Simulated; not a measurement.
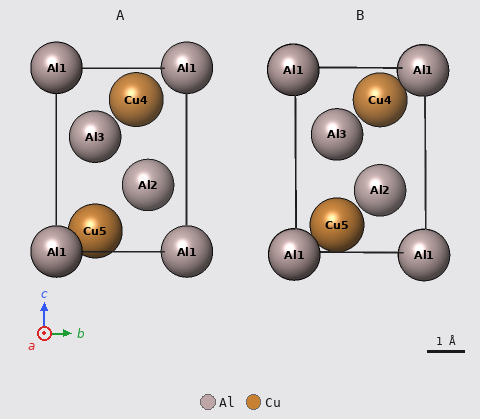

Two geometries of crystalline Al3Cu2 (set up in P1), drawn at one scale. One is the start of a relaxation, the other its converged end. The picture is a spheres-only view of the cell of the calculation, seen along the a axis.

The calculation used DFT r2SCAN, scalar-relativistic, plane waves, PAW. (plane-wave cutoff 500 eV; k-point mesh 6 × 6 × 4; occupations gaussian; smearing width 0.1 eV; no spin polarisation; cell and atoms relaxed; force threshold 0.005 eV/Å; at most 100 steps)

Which geometry has the lower energy?

Answer. Structure B is the relaxed one. Case: cure: more steps. The energy falls by 0.606 eV per cell of the calculation in 5 accepted moves (6 points after the start). The largest force component goes from 1.5 to 0.0027 eV/Å. The pressure goes from 4.10 to 0.01 GPa. The SCF was repeated once at an unchanged geometry on a basis and grid sized afresh for the cell, which shifted the energy by less than 0.05 meV per cell of the calculation at most. The largest move relative to the cell is that of Al2, 0.26 Å along [0 −2 −1]. Largest moves by element: Al 0.26 Å, Cu 0.20 Å. Cell: a 4.092 → 4.106 Å (+0.4 %), b 4.092 → 4.077 Å (−0.4 %), c 4.993 → 5.016 Å (+0.5 %), α 90.0° → 90.4°, β 90.0° → 90.2°. Volume +0.4 %. Near-neighbour distances that change, for instance: Al2–Al3 2.481 → 2.795 Å, Cu4–Cu5 2.570 → 2.868 Å, Al2–Cu5 2.818 → 2.543 Å, Al2–Cu5 (another image) 2.771 → 2.544 Å. Within 0.06 Å the space group is P1 at the start and C2/m at the end; at a tighter tolerance it can be lower. The run took 9.1 min on 1 thread of Intel(R) Xeon(R) Processor @ 2.50GHz (Skylake/Cascade Lake), with other jobs on the host, peak memory 0.58 GiB.
